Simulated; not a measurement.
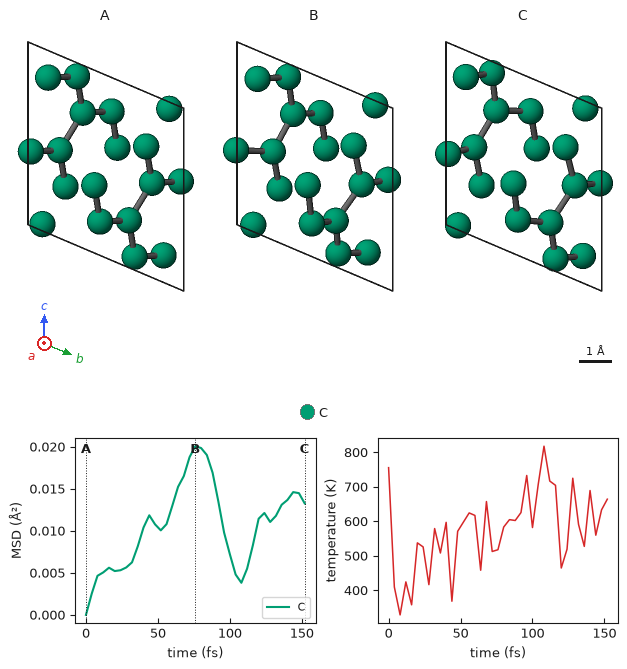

Molecular dynamics of an 18-atom cell of C (set up in Fmmm), 152 fs long. Frames (A at 0 fs, B at 76 fs, C at 152 fs) and the history of the run. Style: ball-and-stick. Shown: the simulation cell, along the a axis. Bonds to atoms that aren't drawn are left out.

All numbers below come from an electronic-structure code, DFT PBE+D3(BJ), scalar-relativistic, plane waves, PAW. Run with plane-wave cutoff 420 eV; k-point mesh 4 × 4 × 4; Fermi-Dirac smearing 0.0689 eV; volume 1.02 times that of the reference crystal; Langevin thermostat (NVT); set temperature 800 K; time step 4 fs; friction 0.02 per fs.

Input
```yaml
crystal:
  lattice:
    - [1.2361326873, 4.2821730065, 3.3701728316]
    - [-1.2361326873, -4.2821730065, 3.3701728316]
    - [4.9445307494, -2.1410865032, -3.3701728316]
  atoms:
    - { symbol: C, position: [0.7222233333, 0.1296277778, 0.8518511111] }
    - { symbol: C, position: [0.0555566667, 0.9074055556, 0.9629622222] }
    - { symbol: C, position: [0.38889, 0.6851833333, 0.0740733333] }
    - { symbol: C, position: [0.7222233333, 0.7962944444, 0.5185177778] }
    - { symbol: C, position: [0.0555566667, 0.5740722222, 0.6296288889] }
    - { symbol: C, position: [0.38889, 0.35185, 0.74074] }
    - { symbol: C, position: [0.7222233333, 0.4629611111, 0.1851844444] }
    - { symbol: C, position: [0.0555566667, 0.2407388889, 0.2962955556] }
    - { symbol: C, position: [0.38889, 0.0185166667, 0.4074066667] }
    - { symbol: C, position: [0.9444433333, 0.7592611111, 0.7037044444] }
    - { symbol: C, position: [0.2777766667, 0.5370388889, 0.8148155556] }
    - { symbol: C, position: [0.61111, 0.3148166667, 0.9259266667] }
    - { symbol: C, position: [0.9444433333, 0.4259277778, 0.3703711111] }
    - { symbol: C, position: [0.2777766667, 0.2037055556, 0.4814822222] }
    - { symbol: C, position: [0.61111, 0.9814833333, 0.5925933333] }
    - { symbol: C, position: [0.9444433333, 0.0925944444, 0.0370377778] }
    - { symbol: C, position: [0.2777766667, 0.8703722222, 0.1481488889] }
    - { symbol: C, position: [0.61111, 0.64815, 0.25926] }
basis:
  ecutwfc: 420
kpoints:
  mp_grid: { grid: [4, 4, 4], shift: [0.5, 0.5, 0.5] }
hamiltonian:
  xc: pbe
  dispersion: d3bj
scf:
  occupations: { method: fermi_dirac, width: 0.0689 }
  lower_state_search: "off"
  convergence: { dr2_threshold: 1.0e-07 }
output:
  forces: true
  stress: true
md:
  timestep: 4.0
  n_steps: 38
  ensemble: nvt_langevin
  temperature: 800.0
  initial_velocities: maxwell_boltzmann
  seed: 99839
  friction: 0.02
```

Command:
```bash
dft run input.yaml --threads 4 --pin off --max-ram 5120MiB --backend cpu --events-out ev --progress --plain --runs-dir out
```

What happens in this trajectory?

The mean temperature in the second half is 628 K (standard deviation 88 K). The potential energy in the second half lies on average 87.2 meV per atom above the first frame. The mean pressure there is −1.3 GPa. Root-mean-square distances from the starting positions over the second half, with the common drift of all atoms taken out: C 0.11 Å. That is small against the typical shortest distance between atoms in the first frame, about 1.4 Å: the atoms vibrate about their sites and the arrangement holds. The time step of 4 fs is long for the fastest vibrations here (lightest element carbon).

The run took about 7 core-minutes on a shared host.
